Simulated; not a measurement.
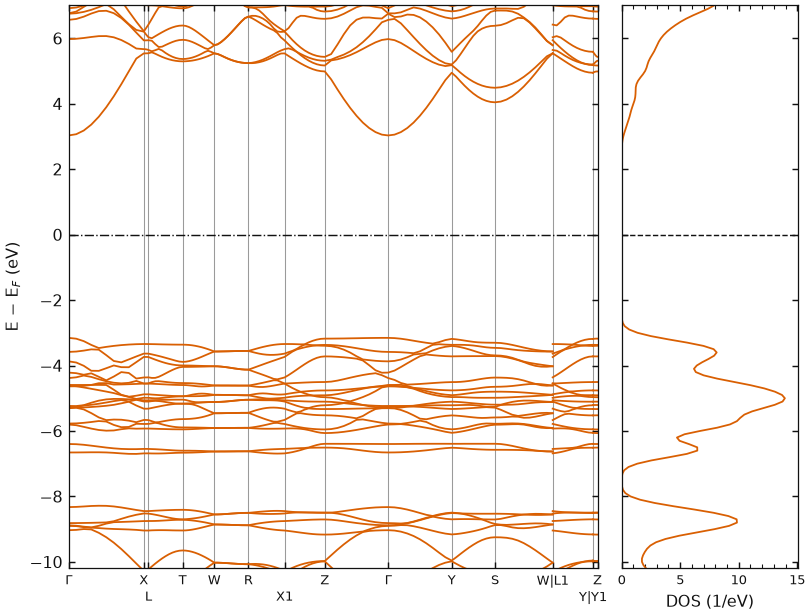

Band structure and density of states. Energies are counted from the Fermi level. The DOS curve is built from the levels of the k mesh with Gaussians 0.55 eV wide, which also blur the band edges; ripples of that width can come from the mesh.

System: SiO2, space group Imma, 12 atoms in the primitive cell.

Space group Imma (No. 74). a = 5.247 Å, b = 9.554 Å, c = 8.883 Å, α = 90.00°, β = 90.00°, γ = 90.00°
```json
{"atom": "Si", "site": "8h", "symmetry": "m..", "x": "0.5000", "y": "0.9154", "z": "0.3449"}
{"atom": "O", "site": "4a", "symmetry": "2/m..", "x": "0.5000", "y": "0.0000", "z": "0.5000"}
{"atom": "O", "site": "8g", "symmetry": ".2.", "x": "0.2500", "y": "0.0432", "z": "0.7500"}
{"atom": "O", "site": "4e", "symmetry": "mm2", "x": "0.5000", "y": "0.2500", "z": "0.6193"}
```

Computed with an electronic-structure code: r2SCAN, built-in PAW, no spin polarisation, no spin-orbit coupling, 6×6×6 k mesh, 500 eV cutoff, Fermi-Dirac smearing of 0.05 eV.

**What does the band structure say about the gap?**

The bands leave a gap. The gap along this path is 6.19 eV and direct: both edges lie at Γ. At Z the top valence band lies only 0.02 eV lower.

**How many bands meet at the valence-band top?**

The top valence level at Γ is a single band, not degenerate (spin aside).

The PAW data sets were made with another functional. LDA, GGA and most meta-GGA functionals understate gaps. The usual form of SiO2 is α-quartz. In reduced coordinates of the cell that was run, X is (0.325, −0.325, −0.325), L is (0.292, −0.359, −0.292), T is (0, −0.5, 0), W is (−0.25, −0.25, −0.25), R is (0, 0, −0.5), X1 is (−0.325, 0.325, −0.675), Z is (−0.5, 0.5, −0.5), Y is (−0.466, −0.466, 0.466), S is (−0.5, 0, 0), L1 is (−0.292, −0.641, 0.292) and Y1 is (−0.534, 0.466, −0.466).

Timing: a run of the r2SCAN band structure behind this (12 atoms in its input) took 52 s of wall time on 4 threads of Intel Xeon at 2.7 GHz, with a peak memory of 2.1 GiB. The command was `dft run input.yaml --threads 4 --pin off --max-ram 11264MiB --backend cpu --events-out ev --progress --plain --runs-dir out`. The host was shared, and the program was a development build.
